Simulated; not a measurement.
# BAsO$_{4}$: 6 runs along one coordinate

System: BAsO$_{4}$ (I-4, 6 atoms in the cell).
Method: Kohn-Sham DFT of a periodic cell, PBE, built-in PAW, no spin polarisation.

The 6 runs differ only in the geometry, by an even scaling of the cell at fixed fractional positions. The structure derives from an entry of the Crystallography Open Database.

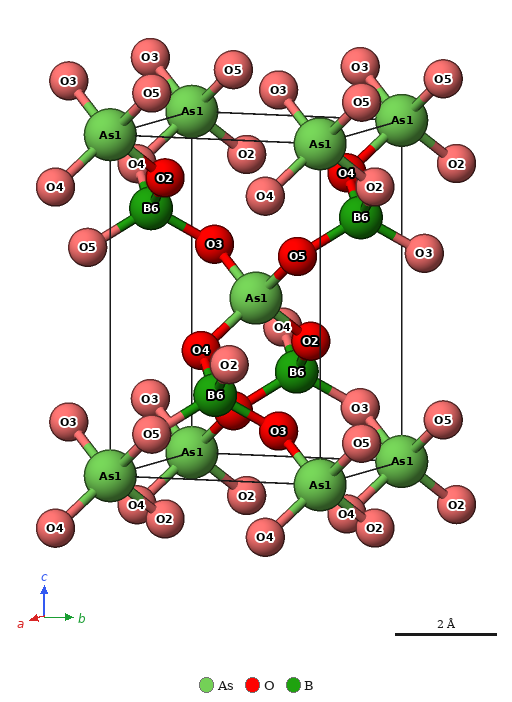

Figure 1. The structure of run 4 (ball-and-stick view of the cell 2 times as large as that of the calculation, set on its symmetry axes, seen slightly off an axis; neighbours outside the cell are drawn fainter; atoms are numbered from 1 in the order of the input).

**Input of run 4**
```yaml
crystal:
  lattice:
    - [-2.2437620196, 2.2437620196, 3.4205039671]
    - [2.2437620196, -2.2437620196, 3.4205039671]
    - [2.2437620196, 2.2437620196, -3.4205039671]
  atoms:
    - { symbol: As, position: [0.0, 0.0, 0.0] }
    - { symbol: O, position: [0.02, 0.6, 0.9] }
    - { symbol: O, position: [0.88, 0.98, 0.58] }
    - { symbol: O, position: [0.7, 0.12, 0.1] }
    - { symbol: O, position: [0.4, 0.3, 0.42] }
    - { symbol: B, position: [0.75, 0.25, 0.5] }
hamiltonian:
  xc: pbe
  pseudopotentials: { kind: paw }
kpoints:
  mp_grid: { grid: [8, 8, 8] }
scf:
  occupations: { method: fermi_dirac, width: 0.05 }
output:
  forces: true
  stress: true
  eigenvalues: true
```

Command:
```bash
dft run input.yaml --threads 2 --pin off --max-ram 5120MiB --backend cpu --events-out ev --progress --plain --runs-dir out
```

Lattice vectors (Å) and fractional positions of run 4:
```
  -2.243762    2.243762    3.420504
   2.243762   -2.243762    3.420504
   2.243762    2.243762   -3.420504
As  0.000000  0.000000  0.000000
O   0.020000  0.600000  0.900000
O   0.880000  0.980000  0.580000
O   0.700000  0.120000  0.100000
O   0.400000  0.300000  0.420000
B   0.750000  0.250000  0.500000
```

Run 5 differs from it as follows:
```diff
-    - [-2.2437620196, 2.2437620196, 3.4205039671]
-    - [2.2437620196, -2.2437620196, 3.4205039671]
-    - [2.2437620196, 2.2437620196, -3.4205039671]
+    - [-2.2583323111, 2.2583323111, 3.4427156542]
+    - [2.2583323111, -2.2583323111, 3.4427156542]
+    - [2.2583323111, 2.2583323111, -3.4427156542]
```

**Results, with one run withheld**

| run | volume per atom (Å³) | free energy per atom, from the lowest run given (meV) | pressure (GPa) | gap on the mesh (eV) |
| --- | --- | --- | --- | --- |
| 1 | 10.580 | 90.11 | 24.77 | 5.82 |
| 2 | 11.030 | 35.49 | 14.45 | 5.42 |
| 3 | 11.255 | 18.33 | 10.04 | 5.22 |
| 4 | 11.480 | 7.07 | 6.06 | 5.03 |
| 5 | 11.705 | ? | ? | ? |
| 6 | 11.930 | 0.00 | −0.78 | 4.67 |

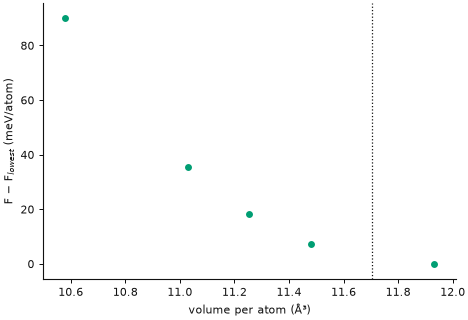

Figure 2. Free energy per atom of the runs given; the dotted line marks run 5.

Fit the runs given and predict run 5.

A cubic polynomial in V^(−2/3) (the Birch–Murnaghan form), fitted to the 5 runs given, misses them by under 0.01 meV per atom. With x = V^(−2/3) − 0.19929 Å⁻², it reads F = 19.276 + 5452 x + 3.8493e+05 x² + 3.1573e+05 x³ (meV per atom). At run 5 it gives 1.13 meV per atom, and the run itself gives 1.16. The slope of the fit gives a pressure −dF/dV of 2.46 GPa there, and the run prints 2.46 GPa. The fit has its minimum at 11.873 Å³ per atom, where V d²F/dV² gives 167 GPa. Cell shape and fractional positions are held, so this is the stiffness under even scaling; the relaxed bulk modulus wasn't computed. The gap on the mesh goes, without turning, from 5.82 eV in run 1 to 4.67 eV in run 6; run 5 has 4.85 eV. These are gaps of this functional on this mesh, which can miss the band edges; they aren't the measured gap.

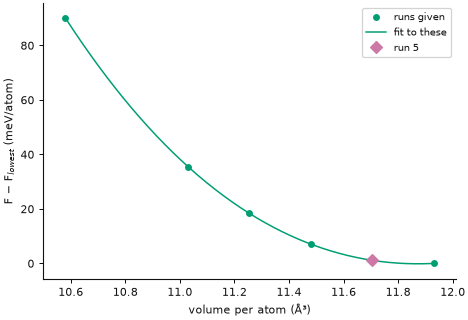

Figure 3. The fit and the withheld run.

**Output, shortened to warnings, some set-up lines, iterations and results (run 5)**
```
Basis set: ecut = 420 eV, 1379 PW (Γ), exchange–correlation on 64×64×64 points (8 copies of the dense FFT grid, shifted against one another)
Symmetry: 4 space group operations
k-points: 78 of 512 (time reversal used)
Initial density: superposition of atomic densities (neutral atoms: chi_scale 0, normalization atom), corrected by the library's trained network
[...]
SCF iter   1: F=—  HF=-7281.720930 eV  |F-HF|=—  |Δ(HF+E_count)|=         —  Δρ=1.47e-3  dr2=4.00e-4  ethr=1.77e-3  ⟨swp⟩=5.5  Hψ=9581  notcnv=0  defer=27
SCF iter   2: F=—  HF=-7281.721895 eV  |F-HF|=—  |Δ(HF+E_count)|=   9.65e-4  Δρ=7.28e-4  dr2=9.12e-5  ethr=9.53e-7  ⟨swp⟩=2.4  Hψ=4492  notcnv=0  defer=66
SCF iter   3: F=—  HF=-7281.722255 eV  |F-HF|=—  |Δ(HF+E_count)|=   3.60e-4  Δρ=3.02e-4  dr2=1.45e-5  ethr=2.17e-7  ⟨swp⟩=2.0  Hψ=3613  notcnv=0
SCF iter   4: F=—  HF=-7281.722347 eV  |F-HF|=—  |Δ(HF+E_count)|=   9.16e-5  Δρ=5.52e-5  dr2=1.56e-6  ethr=3.46e-8  ⟨swp⟩=2.0  Hψ=3223  notcnv=0
SCF iter   5: F=—  HF=-7281.722347 eV  |F-HF|=—  |Δ(HF+E_count)|=   5.25e-8  Δρ=2.95e-5  dr2=3.88e-7  ethr=3.72e-9  ⟨swp⟩=2.0  Hψ=3613  notcnv=0
SCF iter   6: F=-7281.722347 eV  HF=-7281.722347 eV  |F-HF|=3.34e-9  |Δ(HF+E_count)|=   8.77e-8  Δρ=6.78e-6  dr2=1.49e-8  ethr=2.38e-10  ⟨swp⟩=7.9  Hψ=8899  notcnv=0
SCF 1 converged in 6 iterations: F = -7281.722347 eV  dr2 = 1.49e-8
SCF converged after 6 iterations
Free energy (F): -7281.722347 eV
Harris-Foulkes:  -7281.722347 eV  (|F-HF|=3.34e-9)
Internal energy: -7281.722347 eV  (E = F + TS)
E sigma→0 (E₀):  -7281.722347 eV
Fermi energy:    5.897927 eV
--- Per-component energies (eV) ---
  E_band       = -433.674837
  E_kinetic    = 854.322769
  E_local      = -4145.777149  (includes V_loc(G=0)·N_el)
  E_nonlocal   = -460.404362
  E_hartree    = 1867.527830
  E_xc         = -403.173668
  E_vxc        = -490.072197  (∫ρ·V_xc dr)
  E_paw        = -2554.819351  (= ΣΔE_a)
  E_vpaw       = 73.191974  (= ΣTr[D̂ρ^β])
  E_aug_tail   = 0.009956  (compensation charges beyond the density's cutoff)
  E_ewald      = -2439.408372
  E_smearing   = -0.000000  (= −TS)
  E_closure    = 0.000000  (closes the sum)
  Σ components = -7281.722347   (vs F -7281.722347, Δ=0.00e0)
--- Forces (eV/Å), atoms counted from 1 ---
  atom   1  As     0.00000000    -0.00000000     0.00000000
  atom   2  O     -1.54406876    -0.04148230    -0.41706362
  atom   3  O      0.04148230    -1.54406876     0.41706362
  atom   4  O      1.54406876     0.04148230    -0.41706362
  atom   5  O     -0.04148230     1.54406876     0.41706362
  atom   6  B     -0.00000000     0.00000000     0.00000000
  max |Σ_I F_I| component: 2.36e-16 eV/Å
--- Stress (GPa, compression-positive) ---
        1.963746       0.000019       0.000000
       -0.000019       1.963746      -0.000000
        0.000000      -0.000000       3.453544
  P = ⅓ Tr σ = 2.4603 GPa (24.603 kbar)
```

Time and hardware: 6 timed runs behind this (PBE single point; inputs of 6 atoms) needed 5 to 5.8 s of wall time each (median 5.4 s), on 2 threads of Arm Neoverse V2. The hosts were shared with other jobs. The program was a development build.
